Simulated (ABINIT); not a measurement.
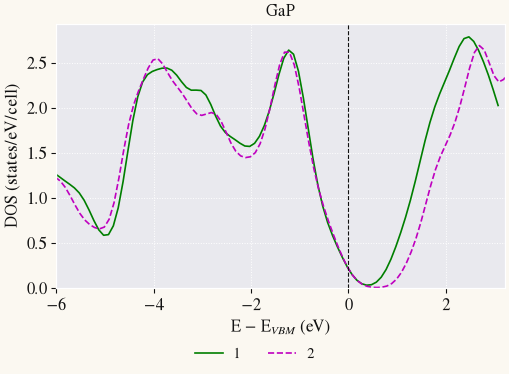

Total densities of states of GaP, space group R-3m, 4 atoms in the primitive cell (a = 3.886 Å, c = 19.292 Å (hexagonal axes)), by two methods on the same cell. The DOS curves are built from the levels of the k mesh with Gaussians 0.55 eV wide, which also blur the band edges; ripples of that width can come from the mesh. Each is counted from its own valence-band top.

Which curve is which? The methods: PBEsol, r2SCAN.

1 is PBEsol; 2 is r2SCAN. PBEsol gives a gap of 0.73 eV and r2SCAN gives a gap of 1.21 eV.

Settings. PBEsol: JTH PAW PBE v2.0, no spin polarisation, no spin-orbit coupling, 8×8×8 k mesh, 544 eV cutoff, Fermi-Dirac smearing of 0.05 eV (ABINIT). r2SCAN: JTH PAW PBE v2.0, no spin polarisation, no spin-orbit coupling, 7×7×7 k mesh, 653 eV cutoff, Fermi-Dirac smearing of 0.05 eV (ABINIT).

Gaps are the smallest over all k points computed. The PAW data sets were made with another functional. LDA, GGA and most meta-GGA functionals understate gaps. The usual form of GaP is zincblende.

Wall-clock times with 4 atoms in the input: PBEsol band structure, 6.1 min; r2SCAN band structure, 21 min. They ran on one thread of Arm Neoverse V1. Launch command: `abinit run.abi > log 2>&1`. The times give a sense of scale, and aren't a controlled comparison. The hosts were shared, so the times are rough.
